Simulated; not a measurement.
# Geometry relaxation of Pt (part 2 of 2)

Continued. System: Pt (slab, 8 atoms in the cell). Method: DFT r2SCAN, scalar-relativistic, plane waves, PAW, no spin polarisation; cutoff 500 eV, 12×9×1 k-mesh, Gaussian smearing of 0.1 eV. The structure derives from an entry of the Crystallography Open Database. It belongs to a series of runs on one base structure; here: (1 1 0) slab, atoms relaxed.

Geometry of the input (Å; fractional positions):
```
2.7862  0.0000  0.0000
0.0000  3.9402  0.0000
0.0000  0.0000  24.7515
Pt 0.5000  0.5000  0.3030
Pt 0.0000  0.0000  0.3593
Pt 0.5000  0.5000  0.4156
Pt 0.0000  0.0000  0.4719
Pt 0.5000  0.5000  0.5281
Pt 0.0000  0.0000  0.5844
Pt 0.5000  0.5000  0.6407
Pt 0.0000  0.0000  0.6970
```

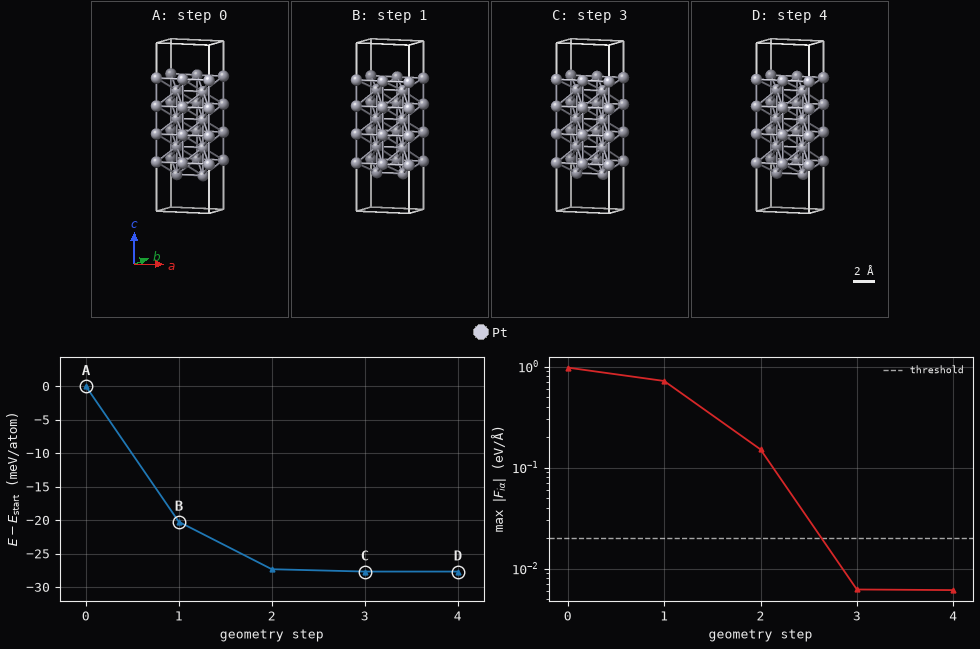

*Frames of the relaxation (ball-and-stick view of the 2 × 1 repeat of the cell, with the vacuum cut short, seen slightly off an axis) above the curves, on which the letters mark them (the first geometry is step 0 here and step 1 in the log).*

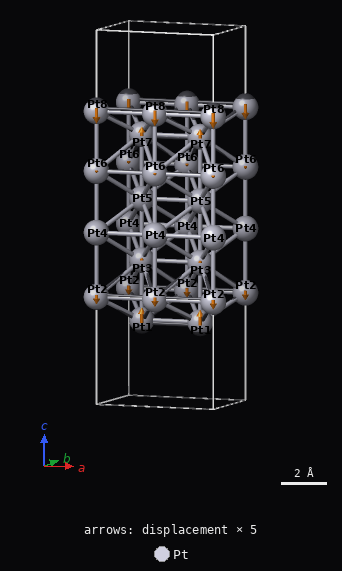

*Start (faint) and end (solid) with the displacements as orange arrows, magnified 5 times (ball-and-stick view of the 2 × 1 repeat of the cell, with the vacuum cut short, seen slightly off an axis).*

The largest moves, 0.14 Å, are those of Pt1 and Pt8. The cell stays as it was. Among the contacts that change: Pt1–Pt3 2.786 → 2.670 Å, Pt1–Pt2 2.786 → 2.680 Å, Pt2–Pt4 2.786 → 2.877 Å, Pt2–Pt3 2.786 → 2.843 Å. Over 4 geometry steps the energy falls by 27.7 meV per atom. The largest force component goes from 0.97 to 0.0061 eV/Å. (Atoms are counted from 1 in the order of the input.)

```
WARN: The output density's exchange-correlation potential varies sharply where the density is thin. Do not read a vacuum level from v_tot or v_xc, or from such a field of the output density. On a cell that repeats whose density bears no net charge and no dipole along the vacuum's axis use v_es (v_loc + v_h of the components); under efield.dipole_correction with no amplitude use v_es + v_field, which holds any external_charges[].barrier, or the levels of the report's work_function block, which leave it out; under a non-zero efield.amplitude the vacuum is tilted and has no level; on a cell that repeats and bears such a dipole with no correction it is tilted too, and efield.dipole_correction with no amplitude gives each side of its ramp a level where efield: is served; in a cell that repeats whose density bears a net charge (total_charge, or a fill off its count) it is curved and has none; of a slab under crystal.periodic whose density bears no net charge use v_es, which has a level on each side, short of where the two are joined; of another it falls or rises all the way out and has none; of a slab beside external_charges read slab_vacuum_level instead, which it has where they leave it neutral. The grid or the basis barely resolves most such structure, and the values can differ between equally converged runs; as a rule a tighter scf.convergence.dr2_threshold does not remove it. Where the density itself ripples (under the LDA too) a higher basis.ecutwfc lessens it. The files hold the spikes' plane waves up to the density's cutoff. Files: v_tot_of_output_density and the like, and their columns of v_z.tsv (output.write_potential); v_xc_of_output_density and the like, and their columns of v_comp_z.tsv (output.write_potential_components). Measured: with its Gaussian average of σ = 0.25 Å subtracted twice, the exchange-correlation potential is over 0.1 eV at 1310 of the grid points where the equally averaged density (valence and model cores) is under 1e-3 e/Å³, and 0.573 eV at the most among them, at an averaged density of 6.1e-9 e/Å³. The input density's (outcome.potential() and, of a run that writes arrays, v_tot and v_xc) is over 0.1 eV, so measured, at 580 points of its own thin density, 0.594 eV at the most. See output.write_potential in the manual, Limitations
SCF converged after 2 iterations
Free energy (F): -100291.454916 eV
Harris-Foulkes:  -100291.454916 eV  (|F-HF|=4.81e-8)
Internal energy: -100291.379820 eV  (E = F + TS)
E sigma→0 (E₀):  -100291.417368 eV
Entropy (-TS):   -0.075096 eV (-9.387 meV/atom)
Fermi energy:    7.300186 eV
Dipole field:    D = -0.000002 V/Å  (p = -0.000003 e·Å, saw-weighted, corrected)
Work function:   Φ+ = 5.2599 eV   Φ− = 5.2599 eV
Levels:          The Fermi level and band energies are counted from a zero that moves with the ramp; work functions are not
--- Per-component energies (eV) ---
  E_band       = -3418.746193
  E_kinetic    = 5100.592640
  E_local      = -229448.822140  (includes V_loc(G=0)·N_el)
  E_nonlocal   = 1619.088466
  E_hartree    = 112108.359611
  E_xc         = -1997.287317
  E_vxc        = -2695.629345  (∫ρ·V_xc dr)
  E_paw        = -75840.333776  (= ΣΔE_a)
  E_vpaw       = -2383.596168  (= ΣTr[D̂ρ^β])
  E_aug_tail   = 0.001198  (compensation charges beyond the density's cutoff)
  E_vtau       = 172.877691  (kinetic-family band-sum trace: ∫τ·v_τ [+ j·A + Jᵃ·Aᵃ] dr)
  E_efield     = 0.000000  (sawtooth field / dipole correction)
  E_vefield    = 0.000000  (∫n·V_field dr)
  E_ewald      = 88168.873454
  E_core_change = -1.851956  (= ΣΔE_core)
  E_smearing   = -0.075096  (= −TS)
  E_closure    = -0.000000  (closes the sum)
  Σ components = -100291.454916   (vs F -100291.454916, Δ=0.00e0)
--- Forces (eV/Å), atoms counted from 1 ---
  atom   1  Pt     0.00000000     0.00000000     0.00564189
  atom   2  Pt    -0.00000000     0.00000000    -0.00252606
  atom   3  Pt    -0.00000000     0.00000000    -0.00087494
  atom   4  Pt     0.00000000     0.00000000     0.00630781
  atom   5  Pt    -0.00000000     0.00000000    -0.00626165
  atom   6  Pt     0.00000000     0.00000000     0.00081318
  atom   7  Pt     0.00000000     0.00000000     0.00244471
  atom   8  Pt    -0.00000000     0.00000000    -0.00554361
  max |Σ_I F_I| component: 1.33e-6 eV/Å
--- Band table (eV; the first three rows and the last of 35) ---
  k-point 0: bands = ["-93.2190", "-93.2161", "-93.1485", "-93.1297", "-93.1294", "-93.1268", "-92.5794", "-92.5794", "-46.9993", "-46.9673", "-46.9464", "-46.9280", "-46.8820", "-46.7983", "-46.7898", "-46.7744", "-46.7452", "-46.7042", "-46.6817", "-46.6729", "-46.6533", "-46.6377", "-46.6301", "-46.6013", "-46.5935", "-46.5818", "-46.1939", "-46.1939", "-46.1935", "-46.1935", "-46.0718", "-46.0712", "-2.6317", "-1.6267", "-0.3628", "0.3904", "0.8147", "0.8354", "1.0931", "1.3050", "1.5978", "2.0187", "2.6187", "2.7699", "2.8999", "3.1481", "3.2065", "3.4301", "3.5253", "3.5707", "3.6597", "3.8325", "3.8681", "4.2790", "4.2968", "4.3143", "4.3579", "4.6728", "4.8168", "5.1336", "5.1716", "5.3731", "5.5523", "5.5940", "5.6657", "5.6746", "5.9714", "6.2077", "6.2625", "6.6230", "7.0720", "7.0876", "7.2059", "7.2599", "7.7202", "7.8603", "8.3594", "10.3191", "10.3530", "12.1837", "12.5973", "12.8098", "12.9675", "14.2924", "14.5332", "15.1217", "16.0746"]
  k-point 1: bands = ["-93.2185", "-93.2159", "-93.1481", "-93.1299", "-93.1294", "-93.1274", "-92.5795", "-92.5794", "-46.9976", "-46.9793", "-46.9512", "-46.9399", "-46.8558", "-46.8096", "-46.7697", "-46.7525", "-46.7423", "-46.7412", "-46.6801", "-46.6531", "-46.6435", "-46.6421", "-46.6397", "-46.6059", "-46.5984", "-46.5843", "-46.1962", "-46.1961", "-46.1954", "-46.1954", "-46.0693", "-46.0688", "-2.4676", "-1.4950", "-0.3296", "0.4560", "0.8213", "0.8596", "0.9695", "1.3189", "1.4844", "1.9848", "2.7715", "2.7951", "3.0348", "3.0861", "3.1954", "3.4682", "3.5542", "3.6419", "3.8681", "3.9383", "3.9819", "4.0501", "4.2133", "4.3571", "4.4091", "4.4304", "4.8200", "5.1955", "5.2922", "5.3189", "5.5095", "5.5510", "5.6667", "5.7585", "5.8495", "6.1982", "6.5227", "6.5734", "6.8928", "7.0286", "7.2645", "7.3382", "7.7111", "7.7254", "8.3856", "9.4923", "10.3965", "11.5694", "12.2946", "12.9554", "13.1139", "13.7046", "14.5658", "14.7393", "15.6604"]
  k-point 2: bands = ["-93.2173", "-93.2153", "-93.1469", "-93.1313", "-93.1295", "-93.1285", "-92.5797", "-92.5797", "-47.0233", "-46.9826", "-46.9537", "-46.9422", "-46.8224", "-46.7978", "-46.7770", "-46.7565", "-46.7343", "-46.7100", "-46.6762", "-46.6649", "-46.6526", "-46.6451", "-46.6246", "-46.6190", "-46.6048", "-46.5975", "-46.2021", "-46.2019", "-46.1991", "-46.1991", "-46.0637", "-46.0634", "-1.9897", "-1.1208", "-0.2449", "0.5136", "0.6128", "0.9246", "1.1020", "1.2046", "1.3229", "2.0907", "2.7319", "2.9385", "3.1353", "3.2014", "3.3374", "3.5428", "3.7620", "3.7730", "3.8614", "3.8880", "3.9851", "4.0361", "4.0768", "4.1787", "4.5431", "4.7079", "4.8885", "4.9413", "5.0465", "5.2963", "5.6178", "5.7034", "5.7339", "5.7398", "6.0647", "6.1243", "6.4368", "6.6108", "6.9033", "7.0518", "7.2784", "7.3739", "7.5493", "7.6305", "7.9840", "8.4557", "9.8516", "10.4866", "11.6142", "12.4005", "13.2020", "13.3677", "13.9867", "15.1649", "15.1773"]
  k-point 34: bands = ["-93.2026", "-93.2026", "-93.1284", "-93.1284", "-93.1175", "-93.1174", "-92.5681", "-92.5681", "-47.0563", "-47.0563", "-46.9979", "-46.9979", "-46.9502", "-46.9502", "-46.9077", "-46.9077", "-46.8365", "-46.8365", "-46.7221", "-46.7221", "-46.7107", "-46.7107", "-46.6597", "-46.6597", "-46.6007", "-46.6007", "-46.3987", "-46.3986", "-46.1951", "-46.1951", "-46.0521", "-46.0521", "0.2263", "0.2263", "1.0386", "1.0387", "1.6320", "1.6320", "1.8621", "1.8621", "2.4619", "2.4619", "2.6058", "2.6059", "2.9516", "2.9516", "3.2839", "3.2839", "3.4951", "3.4951", "3.6569", "3.6569", "3.8578", "3.8579", "4.4398", "4.4398", "4.8640", "4.8640", "5.3487", "5.3487", "5.6100", "5.6100", "6.4142", "6.4142", "7.1721", "7.1721", "7.2493", "7.2493", "7.3463", "7.3463", "7.6363", "7.6363", "8.3723", "8.3723", "10.3370", "10.3370", "12.3802", "12.3802", "13.2364", "13.2364", "13.4224", "13.4224", "13.4543", "13.4543", "14.0801", "14.0802", "14.7451"]
--- Relaxed structure (5 steps of the walk, 5 accepted, 0 SCFs on fresh bases) ---
  F+E_penalty+E_count = -100291.45491587 eV   max|allowed force component| = 6.115e-3 eV/Å
  atoms:
    - { symbol: Pt, position: [0.5, 0.5, 0.30866942032661804] }
    - { symbol: Pt, position: [-5.119432001253006e-18, 0.0, 0.35583343720391136] }
    - { symbol: Pt, position: [0.5, 0.5, 0.41655694803212023] }
    - { symbol: Pt, position: [3.2974716972947516e-19, 0.0, 0.47208164888662446] }
    - { symbol: Pt, position: [0.5, 0.5, 0.5279182118838702] }
    - { symbol: Pt, position: [-1.4507359099897746e-18, 0.0, 0.58344311545472] }
    - { symbol: Pt, position: [0.5, 0.5, 0.6441669805437801] }
    - { symbol: Pt, position: [-8.371314165383363e-18, 0.0, 0.6913302376683561] }
```

Trajectory as extended XYZ (Å, eV, eV/Å), 5 frames, from step=1 to step=5:
```
8
Lattice="2.7862 0.0000 0.0000 0.0000 3.9402 0.0000 0.0000 0.0000 24.7515" Properties=species:S:1:pos:R:3:forces:R:3 step=1 energy=-100291.23347
Pt    1.3931    1.9701    7.5000    0.0000   0.0000   0.9749
Pt    0.0000    0.0000    8.8931    0.0000   0.0000  -0.9636
Pt    1.3931    1.9701   10.2862    0.0000   0.0000  -0.0845
Pt    0.0000    0.0000   11.6792    0.0000   0.0000   0.1600
Pt    1.3931    1.9701   13.0723    0.0000   0.0000  -0.1600
Pt    0.0000    0.0000   14.4654    0.0000   0.0000   0.0845
Pt    1.3931    1.9701   15.8585    0.0000   0.0000   0.9636
Pt    0.0000    0.0000   17.2515    0.0000   0.0000  -0.9749
8
Lattice="2.7862 0.0000 0.0000 0.0000 3.9402 0.0000 0.0000 0.0000 24.7515" Properties=species:S:1:pos:R:3:forces:R:3 step=2 energy=-100291.39545
Pt    1.3931    1.9701    7.6966    0.0000   0.0000  -0.7188
Pt    0.0000    0.0000    8.7869    0.0000   0.0000   0.1913
Pt    1.3931    1.9701   10.2857    0.0000   0.0000   0.6914
Pt    0.0000    0.0000   11.6808    0.0000   0.0000   0.1695
Pt    1.3931    1.9701   13.0707    0.0000   0.0000  -0.1696
Pt    0.0000    0.0000   14.4658    0.0000   0.0000  -0.6913
Pt    1.3931    1.9701   15.9646    0.0000   0.0000  -0.1912
Pt    0.0000    0.0000   17.0550    0.0000   0.0000   0.7188
8
Lattice="2.7862 0.0000 0.0000 0.0000 3.9402 0.0000 0.0000 0.0000 24.7515" Properties=species:S:1:pos:R:3:forces:R:3 step=3 energy=-100291.45212
Pt    1.3931    1.9701    7.6504    0.0000   0.0000  -0.0243
Pt    0.0000    0.0000    8.8036    0.0000   0.0000   0.0739
Pt    1.3931    1.9701   10.3187    0.0000   0.0000  -0.0917
Pt    0.0000    0.0000   11.6957    0.0000   0.0000  -0.1510
Pt    1.3931    1.9701   13.0559    0.0000   0.0000   0.1511
Pt    0.0000    0.0000   14.4329    0.0000   0.0000   0.0917
Pt    1.3931    1.9701   15.9480    0.0000   0.0000  -0.0739
Pt    0.0000    0.0000   17.1011    0.0000   0.0000   0.0242
8
Lattice="2.7862 0.0000 0.0000 0.0000 3.9402 0.0000 0.0000 0.0000 24.7515" Properties=species:S:1:pos:R:3:forces:R:3 step=4 energy=-100291.45492
Pt    1.3931    1.9701    7.6400    0.0000   0.0000   0.0055
Pt    0.0000    0.0000    8.8074    0.0000   0.0000  -0.0024
Pt    1.3931    1.9701   10.3104    0.0000   0.0000  -0.0009
Pt    0.0000    0.0000   11.6848    0.0000   0.0000   0.0062
Pt    1.3931    1.9701   13.0668    0.0000   0.0000  -0.0061
Pt    0.0000    0.0000   14.4411    0.0000   0.0000   0.0009
Pt    1.3931    1.9701   15.9441    0.0000   0.0000   0.0023
Pt    0.0000    0.0000   17.1115    0.0000   0.0000  -0.0054
8
Lattice="2.7862 0.0000 0.0000 0.0000 3.9402 0.0000 0.0000 0.0000 24.7515" Properties=species:S:1:pos:R:3:forces:R:3 step=5 energy=-100291.45492
Pt    1.3931    1.9701    7.6400    0.0000   0.0000   0.0054
Pt    0.0000    0.0000    8.8074    0.0000   0.0000  -0.0023
Pt    1.3931    1.9701   10.3104    0.0000   0.0000  -0.0007
Pt    0.0000    0.0000   11.6848    0.0000   0.0000   0.0061
Pt    1.3931    1.9701   13.0668    0.0000   0.0000  -0.0060
Pt    0.0000    0.0000   14.4411    0.0000   0.0000   0.0007
Pt    1.3931    1.9701   15.9441    0.0000   0.0000   0.0022
Pt    0.0000    0.0000   17.1115    0.0000   0.0000  -0.0053
```

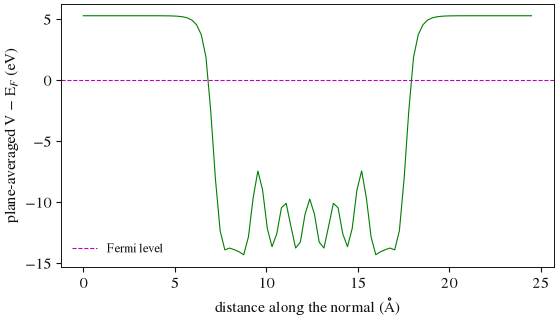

*Plane average of the electrostatic potential energy of an electron across the cell, from the Fermi level.*

The vacuum level lies 5.26 eV above the Fermi level.

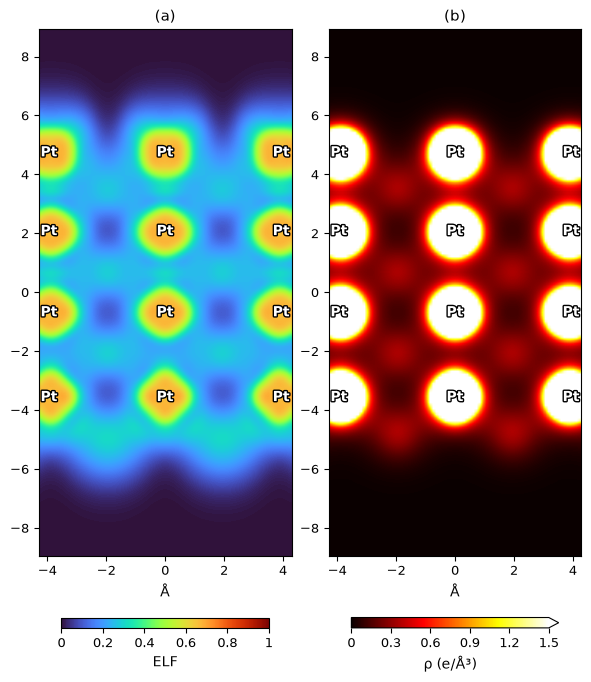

*(a) electron localisation function; (b) valence electron density on the (100) plane of the calculation cell, a cut from vacuum to vacuum.*

Atoms in the plane: Pt. Pt–Pt (2.67 Å): ρ is about 0.45 e/Å³ halfway; the ELF is about 0.30 at the midpoint (no localised pair between them). Pt–Pt (2.76 Å): ρ at the midpoint is about 0.39 e/Å³; the ELF is about 0.30 at the midpoint (no shared electron pair). The density dies away to nearly zero in the vacuum. The strong features right at Pt lie inside the PAW spheres (semicore, d or f shells) and say nothing about bonding. The plotted fields are those of the smooth pseudo-waves, so they aren't physical inside the PAW spheres.

Results in brief:

- outcome: converged
- electrons treated: 144
- free energy: −100291.4549 eV
- work function, top face: 5.26 eV
- work function, bottom face: 5.26 eV
- Fermi energy: 7.300 eV
- gap on the k-point mesh: none (metallic)
- final volume: 271.72 Å³
- work function (upper face): 5.26 eV
- largest force (length of the vector) at the end: 0.006 eV/Å
- wall time: 10 min (CPU time 21 min)
- peak memory: 1.8 GiB

Notes:

The program warns: the exchange-correlation potential is rough where the density is thin. Spin–orbit coupling is left out, which matters for Pt.

Hardware: 2 threads of Arm Neoverse V1. The host was shared with other jobs. The program was a development build.
